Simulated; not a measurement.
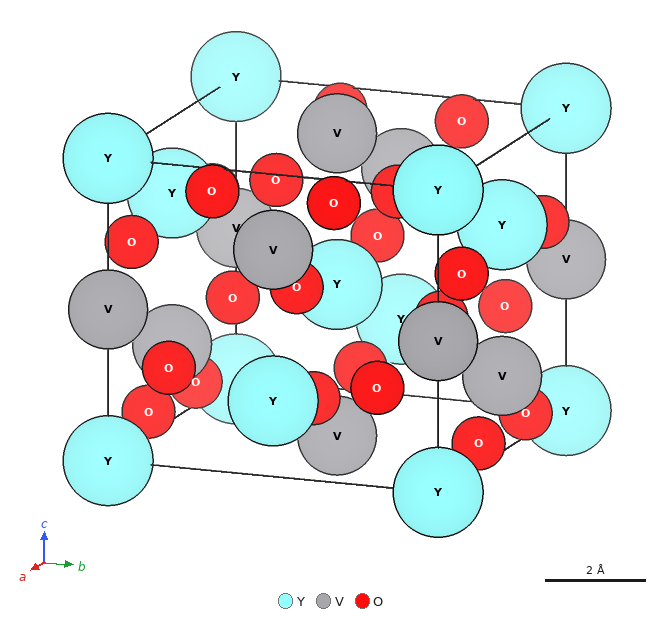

We look at a spheres-only model of the crystal slightly off an axis. The box is the conventional unit cell; atoms on or close to its faces, edges and corners are drawn wherever they repeat.

YVO4, space group I4_1/amd (No. 141), a = 7.13 Å, b = 7.13 Å, c = 6.28 Å, α = 90.00°, β = 90.00°, γ = 90.00°.

Run with DFT, r2SCAN, plane waves, PAW and these settings: plane waves up to 500 eV, k-points about 0.33 Å⁻¹ apart, no spin polarisation.

Metal or not?

An insulator at this level, with a gap of 3.34 eV, direct.

What does the calculation give for ε∞?

ε∞ averages 4.0.

The structure comes from a structure as deposited in the Crystallography Open Database. Earlier steps of the study may have refined or changed the cell and positions. It went into a calculation with the program.

The run behind this (12 atoms in its input) took 2.1 min of wall time on 4 threads of Arm Neoverse V1, with a peak memory of 2.7 GiB. The host was shared, so the time is rough. The program was a development build.
